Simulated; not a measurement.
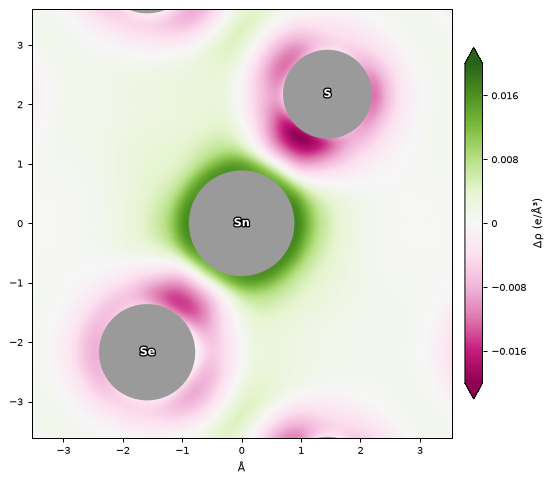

SnSeS: difference of two self-consistent densities at the same geometry, ρ(PBEsol) − ρ(r2SCAN), on the (110) plane of the conventional cell. Grey discs cover the cores, where the PAW densities can't be compared. Cores are masked to 0.9 Å (Sn), 0.8 Å (Se) and 0.7 Å (S).

Space group P3m1. The cell comes from a database of computed structures, not from a measurement.

Both runs: unnamed code, scalar-relativistic, plane waves and PAW, cutoffs of 420 and 500 eV, same k-points and PAW files (made with PBE).

> How does the change of level move the electrons?

Against r2SCAN, and outside the masked cores, the largest gain lies at the edge of the masked core of Sn, and the largest loss, 0.02 e/Å³, lies 0.8 Å from a sulfur nucleus. Bader charges are Sn +1.53, Se −0.69 and S −0.84 e with r2SCAN and Sn +1.36, Se −0.60 and S −0.76 e with PBEsol. At this volume the pressure is 0 GPa with r2SCAN and −1 GPa with PBEsol. The gap on the mesh is 1.28 eV with r2SCAN and 0.91 eV with PBEsol.

Run times: 31 s (PBEsol) and 48 s (base cell), on 1 thread of Arm Neoverse V1 (shared host).
